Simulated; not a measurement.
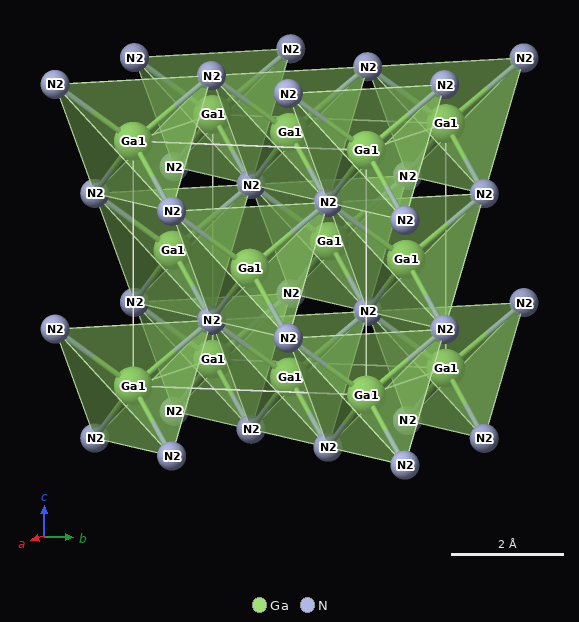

Fig. 1: The structure (polyhedral view of the cell 4 times as large as that of the calculation, set on its symmetry axes, seen slightly off an axis; polyhedra are completed across the faces of the cell; atoms are numbered from 1 in the order of the input).

**GaN: a changed input and its effect**

System: GaN (F-43m, 2 atoms in the cell).
Method of run 1: Kohn-Sham DFT of a periodic cell, PBE, built-in PAW accurate, no spin polarisation.

The structure derives from a Materials Project entry. Text and figures count atoms from 1; the logs count them from 0 in places.

The input, run 1:
```yaml
crystal:
  lattice:
    - [0.0, 2.2074978911, 2.2074978911]
    - [2.2074978911, 0.0, 2.2074978911]
    - [2.2074978911, 2.2074978911, 0.0]
  atoms:
    - { symbol: Ga, position: [0.0, 0.0, 0.0] }
    - { symbol: "N", position: [0.25, 0.25, 0.25] }
hamiltonian:
  xc: pbe
  pseudopotentials: { kind: paw, level: accurate }
kpoints:
  mp_grid: { grid: [10, 10, 10] }
scf:
  occupations: { method: fermi_dirac, width: 0.05 }
output:
  forces: true
  stress: true
  eigenvalues: true
```

Launched with:
```bash
dft run input.yaml --threads 2 --pin off --max-ram 5120MiB --backend cpu --events-out ev --progress --plain --runs-dir out
```

Hardware: 2 threads of Arm Neoverse V1, 24 GiB of memory available, shared host.

Output, shortened to warnings, some set-up lines, iterations and results (run 1):
```
Basis set: ecut = 1300 eV, 2277 PW (Γ), exchange–correlation on 108×108×108 points (8 copies of the dense FFT grid, shifted against one another)
Symmetry: 24 space group operations
k-points: 47 of 1000 (time reversal used)
Initial density: superposition of atomic densities (chi_scale 0.1, normalization cell, long waves kept (reshape's long-wave potential 0.00 eV rms))
[...]
SCF iter   1: F=—  HF=-8799.435045 eV  |F-HF|=—  |Δ(HF+E_count)|=         —  Δρ=1.08e-1  dr2=2.47e0  ethr=3.10e-3  ⟨swp⟩=5.0  Hψ=4442  notcnv=0
SCF iter   2: F=—  HF=-8798.868147 eV  |F-HF|=—  |Δ(HF+E_count)|=   5.67e-1  Δρ=5.58e-2  dr2=3.74e-1  ethr=3.10e-3  ⟨swp⟩=3.8  Hψ=2036  notcnv=0
SCF iter   3: F=—  HF=-8798.779296 eV  |F-HF|=—  |Δ(HF+E_count)|=   8.89e-2  Δρ=1.89e-2  dr2=3.27e-2  ethr=1.44e-3  ⟨swp⟩=3.3  Hψ=1333  notcnv=0
SCF iter   4: F=—  HF=-8798.784840 eV  |F-HF|=—  |Δ(HF+E_count)|=   5.54e-3  Δρ=1.15e-2  dr2=9.61e-3  ethr=1.26e-4  ⟨swp⟩=3.0  Hψ=1646  notcnv=0
SCF iter   5: F=—  HF=-8798.782198 eV  |F-HF|=—  |Δ(HF+E_count)|=   2.64e-3  Δρ=9.05e-4  dr2=4.25e-5  ethr=3.69e-5  ⟨swp⟩=2.9  Hψ=1490  notcnv=0
SCF iter   6: F=—  HF=-8798.782231 eV  |F-HF|=—  |Δ(HF+E_count)|=   3.30e-5  Δρ=1.81e-4  dr2=3.42e-6  ethr=1.63e-7  ⟨swp⟩=2.0  Hψ=1226  notcnv=0
SCF iter   7: F=-8798.782231 eV  HF=-8798.782231 eV  |F-HF|=8.04e-9  |Δ(HF+E_count)|=   3.92e-7  Δρ=1.15e-5  dr2=7.60e-9  ethr=3.85e-10  ⟨swp⟩=5.5  Hψ=4485  notcnv=0
SCF 1 converged in 7 iterations: F = -8798.782231 eV  dr2 = 7.60e-9
SCF converged after 7 iterations
Free energy (F): -8798.782231 eV
Harris-Foulkes:  -8798.782231 eV  (|F-HF|=8.04e-9)
Internal energy: -8798.782231 eV  (E = F + TS)
E sigma→0 (E₀):  -8798.782231 eV
Fermi energy:    13.216643 eV
--- Per-component energies (eV) ---
  E_band       = -707.403836
  E_kinetic    = 958.792155
  E_local      = -8679.797132  (includes V_loc(G=0)·N_el)
  E_nonlocal   = 1853.685977
  E_hartree    = 3248.270332
  E_xc         = -230.509250
  E_vxc        = -296.060580  (∫ρ·V_xc dr)
  E_paw        = -2190.387655  (= ΣΔE_a, less E_core_relax)
  E_vpaw       = -1040.563632  (= ΣTr[D̂ρ^β], less what the cores' own moments, if any, meet on the grid)
  E_core_relax = -0.000080  (the energy of the cores' relaxation)
  E_aug_tail   = 0.000047  (compensation charges beyond the density's cutoff)
  E_ewald      = -3758.836624
  E_smearing   = -0.000000  (= −TS)
  E_closure    = -0.000000  (closes the sum)
  Σ components = -8798.782231   (vs F -8798.782231, Δ=0.00e0)
--- Forces (eV/Å), atoms counted from 1 ---
  atom   1  Ga     0.00000000    -0.00000000     0.00000000
  atom   2  N     -0.00000000     0.00000000     0.00000000
  max |Σ_I F_I| component: 1.02e-16 eV/Å
--- Stress (GPa, compression-positive) ---
       18.614887      -0.000000       0.000000
        0.000000      18.614887       0.000000
       -0.000000       0.000000      18.614887
  P = ⅓ Tr σ = 18.6149 GPa (186.149 kbar)
```

The input of run 2 differs as follows (lines with − go, lines with + come):
```diff
-  xc: pbe
-  pseudopotentials: { kind: paw, level: accurate }
+  xc: pbesol
+  pseudopotentials: { kind: paw }
```

What does this change do to the results?

The total energies belong to different models, so their difference says nothing on which is more stable or more accurate. The gap on the mesh goes from 2.13 to 2.06 eV. The pressure goes from 18.61 to 11.90 GPa. The functional changes from PBE to PBEsol. The SCF takes 6 iterations against 7. The default cutoff goes from 1300 to 420 eV with the change. The plane waves at Γ go from 2277 to 411. The two runs start from different initial densities, which also moves the count.

Output, shortened to warnings, some set-up lines, iterations and results (run 2):
```
Basis set: ecut = 420 eV, 411 PW (Γ), exchange–correlation on 48×48×48 points (8 copies of the dense FFT grid, shifted against one another)
Symmetry: 24 space group operations
k-points: 47 of 1000 (time reversal used)
Initial density: superposition of atomic densities (neutral atoms: chi_scale 0, normalization atom), corrected by the library's trained network
[...]
SCF iter   1: F=—  HF=-4122.799831 eV  |F-HF|=—  |Δ(HF+E_count)|=         —  Δρ=1.20e-2  dr2=2.93e-2  ethr=1.77e-3  ⟨swp⟩=5.1  Hψ=3231  notcnv=0
SCF iter   2: F=—  HF=-4122.792241 eV  |F-HF|=—  |Δ(HF+E_count)|=   7.59e-3  Δρ=3.92e-3  dr2=3.65e-3  ethr=1.63e-4  ⟨swp⟩=2.0  Hψ=1174  notcnv=0
SCF iter   3: F=—  HF=-4122.791310 eV  |F-HF|=—  |Δ(HF+E_count)|=   9.30e-4  Δρ=1.00e-3  dr2=8.82e-5  ethr=2.03e-5  ⟨swp⟩=2.3  Hψ=989  notcnv=0
SCF iter   4: F=—  HF=-4122.791234 eV  |F-HF|=—  |Δ(HF+E_count)|=   7.62e-5  Δρ=3.15e-4  dr2=6.82e-6  ethr=4.90e-7  ⟨swp⟩=2.1  Hψ=987  notcnv=0
SCF iter   5: F=-4122.791237 eV  HF=-4122.791237 eV  |F-HF|=6.03e-8  |Δ(HF+E_count)|=   2.53e-6  Δρ=2.58e-5  dr2=9.28e-8  ethr=3.79e-8  ⟨swp⟩=2.1  Hψ=1036  notcnv=0
SCF iter   6: F=-4122.791237 eV  HF=-4122.791237 eV  |F-HF|=3.55e-10  |Δ(HF+E_count)|=   1.70e-8  Δρ=3.28e-6  dr2=8.70e-10  ethr=5.16e-10  ⟨swp⟩=2.5  Hψ=2015  notcnv=0
SCF 1 converged in 6 iterations: F = -4122.791237 eV  dr2 = 8.70e-10
SCF converged after 6 iterations
Free energy (F): -4122.791237 eV
Harris-Foulkes:  -4122.791237 eV  (|F-HF|=3.55e-10)
Internal energy: -4122.791237 eV  (E = F + TS)
E sigma→0 (E₀):  -4122.791237 eV
Fermi energy:    11.554527 eV
--- Per-component energies (eV) ---
  E_band       = 7.131632
  E_kinetic    = 249.119338
  E_local      = -1901.047391  (includes V_loc(G=0)·N_el)
  E_nonlocal   = 475.621936
  E_hartree    = 877.472385
  E_xc         = -128.641613
  E_vxc        = -135.090836  (∫ρ·V_xc dr)
  E_paw        = -2075.690990  (= ΣΔE_a)
  E_vpaw       = -436.416500  (= ΣTr[D̂ρ^β])
  E_aug_tail   = 0.000013  (compensation charges beyond the density's cutoff)
  E_ewald      = -1620.515991
  E_core_change = 0.891077  (= ΣΔE_core)
  E_smearing   = -0.000000  (= −TS)
  E_closure    = -0.000000  (closes the sum)
  Σ components = -4122.791237   (vs F -4122.791237, Δ=0.00e0)
--- Forces (eV/Å), atoms counted from 1 ---
  atom   1  Ga     0.00000000    -0.00000000    -0.00000000
  atom   2  N     -0.00000000     0.00000000    -0.00000000
  max |Σ_I F_I| component: 3.01e-17 eV/Å
--- Stress (GPa, compression-positive) ---
       11.902177       0.000000      -0.000000
        0.000000      11.902177       0.000000
       -0.000000       0.000000      11.902177
  P = ⅓ Tr σ = 11.9022 GPa (119.022 kbar)
```

The two runs side by side:

| quantity | run 1 | run 2 |
| --- | --- | --- |
| outcome | converged | converged |
| free energy per atom (eV) | −4399.3911 | −2061.3956 |
| gap on the mesh (eV) | 2.13 | 2.06 |
| pressure (GPa) | 18.61 | 11.90 |
| largest force (eV/Å) | 0.000 | 0.000 |
| SCF iterations | 7 | 6 |
| irreducible k-points | 47 | 47 |
| plane waves at Γ | 2277 | 411 |
| wall time (shared host) | 5.2 s | 0.92 s |

For run 1: The cell is under a pressure of 18.6 GPa at this level, so it is not at its volume of zero pressure. For run 2: The cell is under a pressure of 11.9 GPa at this level, so it is not at its volume of zero pressure.
